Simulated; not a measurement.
Consider NbB2.

```xyz
3
Lattice="3.0860 0.0000 0.0000 -1.5430 2.6726 0.0000 0.0000 0.0000 3.3060" Properties=species:S:1:pos:R:3 pbc="T T T"
Nb    0.0000    0.0000    0.0000
B     1.5430    0.8908    1.6530
B     0.0000    1.7817    1.6530
```

Space group P6/mmm; computed pressure about 5 GPa in this cell.

Computed with an electronic-structure code, Kohn-Sham DFT of a periodic cell, r2SCAN, built-in PAW.

### What will maps of the valence pseudo-density and electron localisation function show?

Nb–B (2.43 Å): ρ is about 0.39 e/Å³ halfway; the ELF peaks at about 0.60 in the valence shell of B, 0.8 Å from its nucleus, and is about 0.20 at the midpoint (no localised pair shows between them).

### Does the calculation give a band gap?

It has no gap at the Fermi level in this calculation.

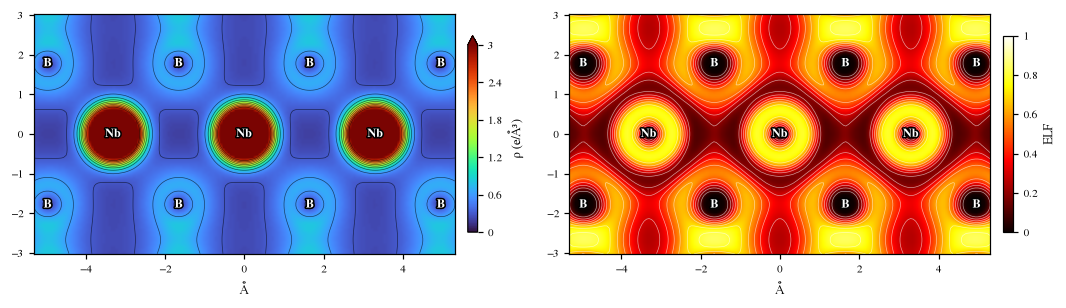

Computed valence pseudo-density and electron localisation function on the (110) plane of the conventional cell, in this order. 

The r2SCAN band structure behind this (3 atoms in its input) took 3.4 s on 2 threads of Arm Neoverse V2, with a peak memory of 0.39 GiB. The host was shared, and the program was a development build.
